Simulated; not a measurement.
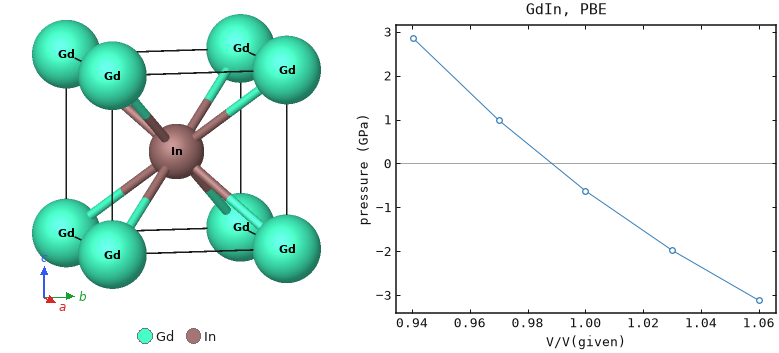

The picture above shows the pressure against V/V(given) for GdIn, space group Pm-3m (No. 221). The conventional cell is drawn beside the plot.

Cell as given: a = 3.830 Å, b = 3.830 Å, c = 3.830 Å, α = 90.00°, β = 90.00°, γ = 90.00°; 2 atoms.

Method: periodic Kohn-Sham DFT of a crystal at fixed atoms, scaled to the stated factor times the given cell; pressure positive in compression. Level: PBE, collinear spin. The state reached is ferromagnetic.

- method: frozen-core PAW
- relativity: scalar
- k mesh: 9×9×9
- occupations: Fermi–Dirac
- smearing width: 0.05 eV
- wave cutoff: 420 eV
- PAW set: soft_2

V(given) is 28.09 Å³/atom.

> What does the pressure do across the range?

It falls from 2.848 GPa at V/V(given) 0.941 to −3.118 GPa at 1.060, and changes sign near 0.988.

> What does the calculation give for the volume at zero pressure from a fit of the pressures?

27.8 Å³/atom.

> What does the calculation give for the bulk modulus from that fit?

52.3 GPa.

Keep in mind: no spin-orbit coupling on heavy atoms; open f shell, the state may not be the lowest.

Cost: 5 timed runs behind this (inputs of 2 atoms) needed 18 to 37 s of wall time each (median 19 s), on one thread (processor not recorded). The program was a development build.
